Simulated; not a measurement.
## Band-structure calculation of MnAl2O4

- system: MnAl2O4 (Fd-3m, 14 atoms in the cell)
- method: DFT PBE+U, scalar-relativistic, plane waves, PAW, Ueff = 3.9 eV on Mn d, spin-polarised

The structure derives from a Materials Project entry. Figures and captions count atoms from 1; the log counts them from 0 in places.

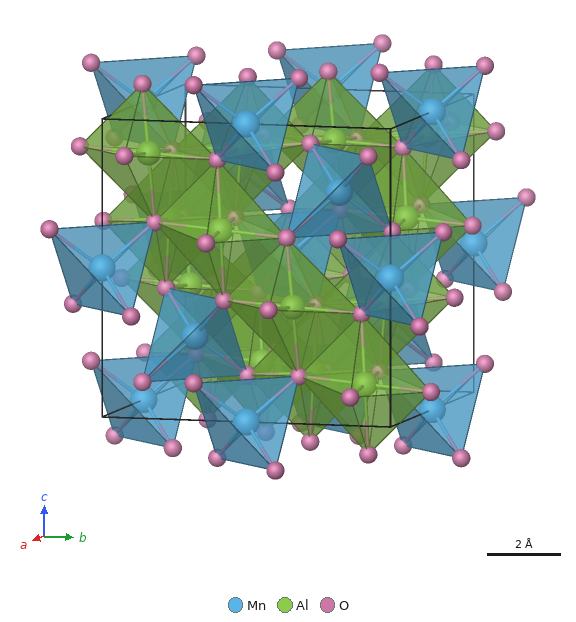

Fig. 1: The input geometry (polyhedral view of the cell 4 times as large as that of the calculation, set on its symmetry axes, seen slightly off an axis; polyhedra are completed across the faces of the cell).

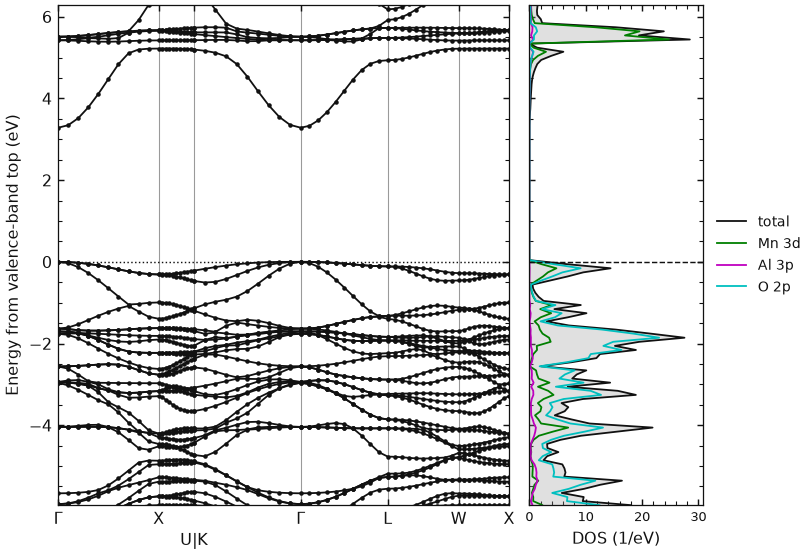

Fig. 2: Band structure along Γ–X–U|K–Γ–L–W–X and density of states (projected on Löwdin-orthogonalised atomic shells), with energies from the valence-band top. There is a gap of 3.28 eV on this path, direct, at Γ.

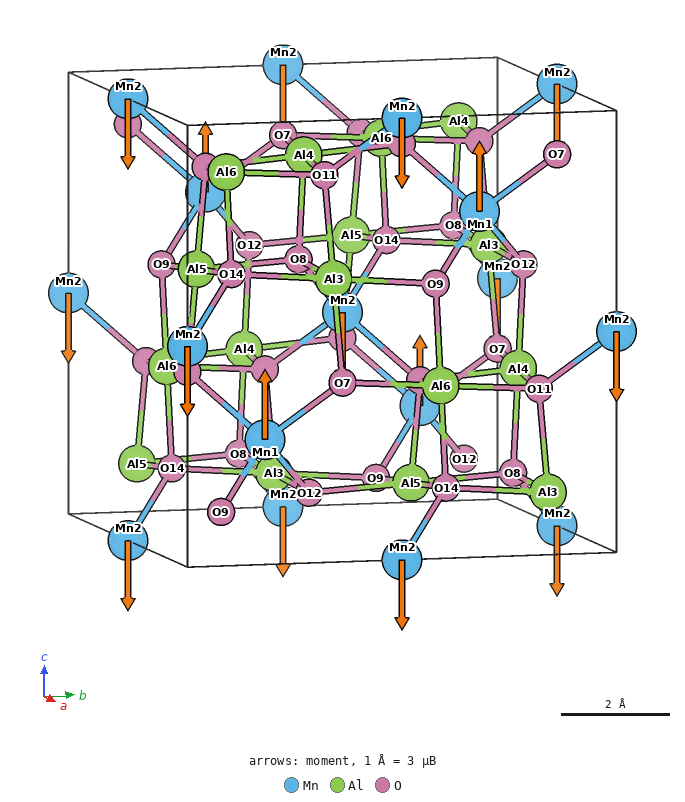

Fig. 3: Magnetic moments of the sites as orange arrows (ball-and-stick view of the cell 4 times as large as that of the calculation, set on its symmetry axes, seen slightly off an axis; atoms are numbered from 1 in the order of the input); small moments hardly show. The run is collinear, so the axis drawn is arbitrary. Site moments: Mn1 (4.03 μB); Mn2 (−4.03 μB). They are counted near the atoms and needn't add up to the moment of the cell.

The input that produced these results follows, with the program's output.

## Input file
```yaml
crystal:
  lattice:
    - [0.0, 4.1494455161, 4.1494455161]
    - [4.1494455161, 0.0, 4.1494455161]
    - [4.1494455161, 4.1494455161, 0.0]
  atoms:
    - { symbol: Mn, position: [0.75, 0.75, 0.75], spin: 4.43 }
    - { symbol: Mn, position: [0.5, 0.5, 0.5], spin: -4.43 }
    - { symbol: Al, position: [0.125, 0.125, 0.6250000001] }
    - { symbol: Al, position: [0.6250000001, 0.125, 0.125] }
    - { symbol: Al, position: [0.125, 0.125, 0.125] }
    - { symbol: Al, position: [0.125, 0.6250000001, 0.125] }
    - { symbol: O, position: [0.8916343253, 0.8916343253, 0.8916343253] }
    - { symbol: O, position: [0.3583656746, 0.9249029761, 0.3583656746] }
    - { symbol: O, position: [0.325097024, 0.8916343253, 0.8916343253] }
    - { symbol: O, position: [0.8916343253, 0.8916343253, 0.325097024] }
    - { symbol: O, position: [0.3583656746, 0.3583656746, 0.3583656746] }
    - { symbol: O, position: [0.8916343253, 0.325097024, 0.8916343253] }
    - { symbol: O, position: [0.3583656746, 0.3583656746, 0.9249029761] }
    - { symbol: O, position: [0.9249029761, 0.3583656746, 0.3583656746] }
basis:
  ecutwfc: 420
  ecutrho_ratio: 4
kpoints:
  mp_grid: { grid: [4, 4, 4] }
  band_path:
    path:
      - [[0.0, 0.0, 0.0], [0.5, 0.0, 0.5], [0.625, 0.25, 0.625]]
      - [[0.375, 0.375, 0.75], [0.0, 0.0, 0.0], [0.5, 0.5, 0.5], [0.5, 0.25, 0.75], [0.5, 0.0, 0.5]]
    npoints: 10
hamiltonian:
  xc: pbe
  hubbard: { sites: [{ species: Mn, l: d, u_eff: 3.9 }] }
scf:
  occupations: { method: gaussian, width: 0.05 }
  lower_state_search: "off"
  n_extra_bands: 48
output:
  forces: true
  stress: true
  eigenvalues: true
  populations: true
  hubbard: { sites: [{ species: Mn, l: d }] }
  dos: { projected: true, de: 0.02, nscf_kmesh: { grid: [6, 6, 6] } }
  bader: false
magnetization:
  spin_polarized: true
checkpoint:
  read: start.run
  write: ck
  compress: false
  write_wavefunctions: false
  write_every: 100000
```

Launched with:
```bash
dft run input.yaml --threads 4 --pin off --max-ram 10240MiB --backend cpu --events-out ev --progress --plain --runs-dir out
```

## Log
```
Mn: projections on atomic orbitals take those of the free atom [Ne] 3s2 3p6 3d5 4s2, of charge +0.00 (hamiltonian.pseudopotentials.projection_atoms); the dataset's partial waves leave at most 9.0e-7 of an orbital's norm unspanned inside its sphere
Al: projections on atomic orbitals take those of the free atom [Ne] 3s2 3p1, of charge +0.00 (hamiltonian.pseudopotentials.projection_atoms); the dataset's partial waves leave at most 3.3e-8 of an orbital's norm unspanned inside its sphere
O: projections on atomic orbitals take those of the free atom [He] 2s2 2p4, of charge +0.00 (hamiltonian.pseudopotentials.projection_atoms); the dataset's partial waves leave at most 1.9e-8 of an orbital's norm unspanned inside its sphere
scf.n_extra_bands = 48 over 45 filled bands (N_el = 90.0): the run solves 93 bands
Engine: dft, x86_64-unknown-linux-gnu
Pseudopotentials: kind: paw
Pseudopotential: Mn, paw, valence charge 15, recommended cutoff 420 eV (normal), Mn.paw
Pseudopotential: Al, paw, valence charge 3, recommended cutoff 420 eV (normal), Al.paw
Pseudopotential: O, paw, valence charge 6, recommended cutoff 420 eV (normal), O.paw
Functional definition: PBE
  parameter kappa = 0.804
  parameter beta = 0.06672455060314922
  exchange = pbe_x(kappa = kappa, mu = beta*pi^2/3)
  correlation = pbe_c(beta = beta)
Crystal: 14 atoms, lattice volume = 142.889 Å³
Basis set: ecut = 420 eV, 2741 PW (Γ), exchange–correlation on 80×80×80 points (8 copies of the dense FFT grid, shifted against one another)
Bands: 93, of which v1, the nominal top of the filled ones, is band 45 counted from 1 (44 counted from 0)
Symmetry: 24 space group operations
Space group: F-43m (ITA 216), of the structure as read, at distance tolerance 5.2e-5 Å
Magnetic group: BNS 227.130 (UNI 1632), of the structure as read, at distance tolerance 5.2e-5 Å
k-points: 8 of 64 (time reversal used)
Non-local potential: Mn, projectors of the file, l = 0: 3, l = 1: 2, l = 2: 3, l = 3: 1
Non-local potential: Al, projectors of the file, l = 0: 2, l = 1: 2, l = 2: 1
Non-local potential: O, projectors of the file, l = 0: 2, l = 1: 2, l = 2: 1
PAW form: soft (Blöchl's): semilocal exchange-correlation on the pseudo side does not see the compensation charge
PAW one-centre angular grid: Mn, 590 points (default); XC on 64 Gauss nodes
PAW one-centre angular grid: Al, 110 points (default); XC on 64 Gauss nodes
PAW one-centre angular grid: O, 110 points (default); XC on 64 Gauss nodes
Initial density: read from a saved state, or passed on in memory by an earlier SCF of this step, an earlier step, the calling program or the single point that the run made first
Starting moments: Σ|m| = 8.86 μB on 2 of 14 sites; this step starts from the density that it was given
Initial wavefunctions: pseudopotential atomic-orbital guess
Functional: x = pbe(κ = 0.804, μ = 0.2195149727645171), c = pbe(β = 0.06672455060314922)
iter 1 solved again at ethr=1.64e-8 eV; its pass at ethr=3.10e-3 eV (dr2=1.48e-5 eV) is discarded
SCF iter   1: F=—  HF=-14501.593869 eV  |F-HF|=—  |Δ(HF+E_count)|=         —  Δρ=1.00e-7 (↑9.73e-8 ↓1.00e-7)  dr2=4.60e-11  dr2_m=6.41e-13  M=0.000 μB ∫|m|=9.910 μB  β_m=0.30  ethr=1.64e-8  ⟨swp⟩=6.3  Hψ=11346  notcnv=0  defer=2
eigensolver tolerance schedule: the retry pair's looser diagonalisation over-reported the residual by 320700.58 of it (diagonalisation noise at an unbounded share of the residual, at the tolerance the schedule requests for it); recorded, not acted on — ethr = c·dr2/N_el stays at c = 1.0e-1
preconditioner: auto → Resta (q_TF=auto, 2.526 Å⁻¹)  ε∞=2.8  [insulator: Δε(μ)=3.284 eV  Ē_g=19.828 eV  σ=0.050 eV  W_gap=1.00  n_scr=50 (ndim 8)  ℏωp=26.7 eV  f_vac=0.000  D(μ)=0.00/eV (n_scr^D=0)  ε∞_Penn≈2.8]
spin=Collinear: Resta preconditioning applied to the charge; magnetization (m = ρ↑ − ρ↓) channel mixes plain (no charge-response kernel on spin).
SCF iter   2: F=-14501.593868 eV  HF=-14501.593868 eV  |F-HF|=7.28e-12  |Δ(HF+E_count)|=   8.44e-7  Δρ=7.59e-8 (↑7.41e-8 ↓7.59e-8)  dr2=3.15e-11  dr2_m=3.74e-13  M=0.000 μB ∫|m|=9.910 μB  ethr=1.00e-12  ⟨swp⟩=9.8  Hψ=6054  notcnv=0
SCF 1 converged in 2 iterations: F = -14501.593868 eV  dr2 = 3.15e-11
  greatest PAW one-centre occupation: 1.004 electrons in one spin orbital (limit 2), on the Mn atom at site 0 (counted from 0), in its partial waves of l = 1
NSCF: frozen V_eff on 62 k-points
NSCF: frozen V_eff on 16 k-points
SCF converged after 2 iterations
Magnetization: 0.0000 μB (45.0000 up, 45.0000 down)
Absolute magnetization: 9.9123 μB (∫|ρ↑−ρ↓|, with the PAW one-centre terms)
Spin contamination: 5.0009 ħ² per cell (⟨S²⟩ above its minimum at these occupations)
Per-site moments (μB) at R_I (Å): [(4.026627488922543, 0.8397947601214869), (-4.026627479662056, 0.8397947604179528), (4.4791229027694026e-9, 0.8029277008933501), (4.479122956847461e-9, 0.8029277008933502), (4.479122964387608e-9, 0.8029277008933501), (4.479123036869221e-9, 0.8029277008933502), (0.026928239412390642, 0.8029277008933501), (-0.02692824290891278, 0.8029277009419066), (0.02692823941239081, 0.8029277008933501), (0.026928239412390746, 0.8029277008933501), (-0.026928242908912877, 0.8029277009419066), (0.026928239412390486, 0.8029277008933501), (-0.026928242908912887, 0.8029277009419066), (-0.026928242908913186, 0.8029277009419066)]
Free energy (F): -14501.593868 eV
Harris-Foulkes:  -14501.593868 eV  (|F-HF|=7.28e-12)
Internal energy: -14501.593868 eV  (E = F + TS)
E sigma→0 (E₀):  -14501.593868 eV
Fermi energy:    9.866436 eV
--- Per-component energies (eV) ---
  E_band       = -591.928643
  E_kinetic    = 2121.287604
  E_local      = -7631.522387  (includes V_loc(G=0)·N_el)
  E_nonlocal   = 926.718681
  E_hartree    = 3047.616280
  E_xc         = -980.294087
  E_vxc        = -1165.337755  (∫ρ·V_xc dr)
  E_hubbard    = 1.135275  (on-site DFT+U / exact-exchange correction)
  E_vhub       = -18.144719  (the Hubbard potential's part of the band-sum identity)
  E_paw        = -5750.340684  (= ΣΔE_a)
  E_vpaw       = -920.182736  (= ΣTr[D̂ρ^β])
  E_aug_tail   = 0.020154  (compensation charges beyond the density's cutoff)
  E_ewald      = -6236.214703
  E_smearing   = -0.000000  (= −TS)
  E_closure    = 0.000000  (closes the sum)
  Σ components = -14501.593868   (vs F -14501.593868, Δ=0.00e0)
--- Forces (eV/Å), atoms counted from 1 ---
  atom   1  Mn     0.00000000    -0.00000000    -0.00000000
  atom   2  Mn    -0.00000000     0.00000000     0.00000000
  atom   3  Al     0.00000000     0.00000000    -0.00000000
  atom   4  Al    -0.00000000     0.00000000     0.00000000
  atom   5  Al    -0.00000000    -0.00000000    -0.00000000
  atom   6  Al     0.00000000    -0.00000000     0.00000000
  atom   7  O      0.00014580     0.00014580     0.00014580
  atom   8  O      0.00014574    -0.00014574     0.00014574
  atom   9  O      0.00014580    -0.00014580    -0.00014580
  atom  10  O     -0.00014580    -0.00014580     0.00014580
  atom  11  O     -0.00014574    -0.00014574    -0.00014574
  atom  12  O     -0.00014580     0.00014580    -0.00014580
  atom  13  O      0.00014574     0.00014574    -0.00014574
  atom  14  O     -0.00014574     0.00014574     0.00014574
  max |Σ_I F_I| component: 9.22e-18 eV/Å
--- Stress (GPa, compression-positive) ---
       -0.009929      -0.000000      -0.000000
       -0.000000      -0.009929       0.000000
       -0.000000       0.000000      -0.009929
  P = ⅓ Tr σ = -0.0099 GPa (-0.099 kbar)
--- Band table (eV; the first three rows and the last of 16) ---
  k-point 0 ↑: bands = ["-71.5525", "-66.5774", "-40.3171", "-40.3171", "-40.3171", "-35.4452", "-35.4452", "-35.4452", "-11.0686", "-9.7789", "-9.1749", "-9.1749", "-9.1749", "-8.8544", "-8.8544", "-8.8544", "1.7860", "1.7860", "1.7860", "1.8425", "2.2919", "2.2919", "2.5576", "4.1822", "4.1822", "4.1822", "5.2648", "5.2648", "5.2844", "5.2844", "5.2844", "5.6638", "5.6638", "5.6638", "6.4634", "6.4634", "6.5195", "6.5195", "6.5195", "6.5899", "6.5899", "6.5899", "8.2241", "8.2241", "8.2241", "11.5079", "13.6479", "13.6479", "13.7347", "13.7347", "13.7347", "15.5620", "15.5620", "15.5620", "16.4537", "16.4537", "16.4537", "16.6291", "17.8845", "18.7052", "18.7052", "19.1848", "19.1848", "19.1848", "21.1502", "21.1502", "21.7995", "22.6097", "22.6097", "22.6097", "22.7488", "23.1005", "23.1005", "23.1005", "24.5374", "24.5374", "24.5374", "25.3280", "25.3280", "26.1780", "26.1780", "26.1780", "26.8522", "26.8522", "26.8522", "27.1164", "27.1164", "27.1164", "29.4929", "30.1978", "30.1978", "30.1978", "31.3229"]
  k-point 1 ↑: bands = ["-71.5524", "-66.5774", "-40.3171", "-40.3171", "-40.3171", "-35.4452", "-35.4452", "-35.4452", "-10.9274", "-9.9195", "-9.2741", "-9.1415", "-9.1415", "-8.8986", "-8.8986", "-8.8170", "1.9442", "1.9442", "2.0215", "2.1599", "2.5637", "2.5637", "2.6297", "4.1548", "4.1548", "4.2525", "4.8846", "4.8846", "4.9421", "5.2290", "5.2290", "5.4273", "5.4273", "5.7623", "6.1183", "6.3159", "6.3159", "6.4695", "6.4709", "6.4709", "6.7527", "6.7527", "7.5952", "8.1803", "8.1803", "12.4094", "13.6180", "13.6718", "13.6718", "13.8554", "13.8554", "15.1716", "16.2323", "16.2323", "16.4388", "16.8747", "16.8747", "17.5723", "18.3177", "18.8554", "18.8554", "19.1184", "19.1184", "19.2075", "20.7185", "20.7185", "21.7220", "21.9327", "21.9327", "22.2965", "22.6110", "22.8120", "23.4388", "23.4388", "23.8807", "24.4028", "24.4028", "24.9382", "24.9382", "25.6279", "25.8138", "25.8138", "26.5095", "26.5095", "26.7724", "26.9761", "28.3498", "28.3498", "29.6375", "29.6375", "29.7575", "30.2389", "30.2389"]
  k-point 2 ↑: bands = ["-71.5524", "-66.5774", "-40.3171", "-40.3171", "-40.3171", "-35.4452", "-35.4452", "-35.4452", "-10.7076", "-10.1585", "-9.3295", "-9.0880", "-9.0880", "-8.9629", "-8.9629", "-8.8028", "2.1320", "2.1320", "2.2109", "2.6694", "2.9589", "2.9589", "3.0381", "3.4564", "4.1484", "4.1484", "4.3669", "4.3669", "4.9552", "4.9552", "4.9897", "5.3410", "5.3410", "5.9146", "5.9870", "6.2960", "6.2987", "6.2987", "6.3861", "6.3861", "6.8274", "6.9019", "6.9019", "8.1125", "8.1125", "13.1585", "13.7056", "13.7056", "13.9511", "13.9511", "14.1442", "14.4037", "16.2982", "16.9552", "16.9552", "17.6195", "17.6195", "17.8756", "18.7870", "18.7870", "19.0438", "19.0438", "19.1355", "20.0657", "20.0657", "20.1372", "20.7167", "21.4592", "21.4592", "22.0477", "22.4509", "22.9969", "23.0365", "23.9828", "23.9828", "24.3794", "24.3794", "24.8344", "24.8344", "25.2755", "25.2755", "25.5047", "26.4514", "26.7253", "26.7253", "27.0221", "27.0221", "27.2678", "27.9768", "28.7779", "28.7779", "30.7785", "30.8771"]
  k-point 7 ↓: bands = ["-71.5524", "-66.5774", "-40.3171", "-40.3171", "-40.3171", "-35.4452", "-35.4452", "-35.4452", "-10.4436", "-10.3619", "-9.3485", "-9.3326", "-9.0244", "-8.9256", "-8.8839", "-8.8340", "2.2645", "2.4990", "2.5528", "2.8746", "2.8966", "3.4247", "3.4461", "3.5482", "3.6336", "3.7153", "4.1183", "4.1343", "4.5691", "4.7861", "4.9809", "5.4104", "5.6502", "5.7554", "6.0100", "6.0381", "6.1516", "6.2251", "6.2893", "6.3673", "6.5284", "7.0468", "7.1031", "7.7678", "7.9461", "13.4418", "13.6395", "13.8143", "13.8236", "13.9465", "15.1268", "15.2592", "15.8462", "15.8561", "17.7356", "17.7370", "18.4011", "18.5073", "18.5900", "18.7363", "19.4598", "19.6364", "19.6940", "19.7190", "19.9438", "19.9746", "20.7504", "20.8050", "21.7650", "21.8125", "22.3597", "22.4717", "23.0546", "23.1591", "23.7175", "23.7403", "23.7611", "23.8611", "24.4354", "24.6598", "25.8102", "25.8819", "25.9150", "26.1464", "26.4020", "26.6954", "28.2624", "28.3053", "29.1325", "29.1373", "29.3795", "29.3939", "31.0798"]
Occupation matrices written to [file]
--- Löwdin populations: 14 sites ---
  site symbol       q [e]    m [muB]
     0     Mn     13.6308     4.7054
     1     Mn     13.6308    -4.7054
     2     Al      1.8064     0.0000
     3     Al      1.8064     0.0000
     4     Al      1.8064     0.0000
     5     Al      1.8064     0.0000
     6      O      6.8611     0.0483
     7      O      6.8611    -0.0483
     8      O      6.8611     0.0483
     9      O      6.8611     0.0483
    10      O      6.8611    -0.0483
    11      O      6.8611     0.0483
    12      O      6.8611    -0.0483
    13      O      6.8611    -0.0483
  spilling = 0.006935 (of n_electrons = 90.000000)
--- Occupation matrices: 2 shells (run DFT+U table (all-electron-ortho-atomic); ε = 6.10e-5) ---
  Mn0 d_3D: site group Td (-43m)
  Mn0 d_3D up     Tr n = 4.9630  λ = 0.989 0.989 0.989 0.998 0.998  [3× xz 0.33 (T2 1.00) T2(1.00) | 2× z2 0.50 (E 1.00) E(1.00)]
  Mn0 d_3D dn     Tr n = 0.2716  λ = 0.028 0.028 0.072 0.072 0.072  [2× z2 0.50 (E 1.00) E(1.00) | 3× xz 0.33 (T2 1.00) T2(1.00)]
  Mn1 d_3D: site group Td (-43m)
  Mn1 d_3D up     Tr n = 0.2716  λ = 0.028 0.028 0.072 0.072 0.072  [2× z2 0.50 (E 1.00) E(1.00) | 3× xz 0.33 (T2 1.00) T2(1.00)]
  Mn1 d_3D dn     Tr n = 4.9630  λ = 0.989 0.989 0.989 0.998 0.998  [3× xz 0.33 (T2 1.00) T2(1.00) | 2× z2 0.50 (E 1.00) E(1.00)]
  Tr n, λ and their labels are of the run-group-symmetrised matrices; stabiliser: 48 of 96 elements of G0×{1,Θ} (closed), max defect 2.2e-9 at τ = 1.3e-5
```

## Summary

- outcome: converged
- space group (tolerance 0.01 Å): Fd-3m (227)
- electrons treated: 90
- free energy: −14501.5939 eV
- Fermi energy: 9.866 eV
- gap on the k-point mesh: 3.28 eV
- gap on the band path: 3.28 eV
- net moment of the cell: 0.00 μB
- integrated absolute moment: 9.91 μB
- pressure: −0.01 GPa
- largest force (length of the vector): under 0.001 eV/Å
- hardware: 4 threads of Intel Xeon (Sapphire Rapids), 64 GiB of memory available, shared host
- wall time: 28 s (CPU time 1.8 min)
- peak memory: 1.5 GiB

## Remarks

The program warns: no lower state was ruled out.
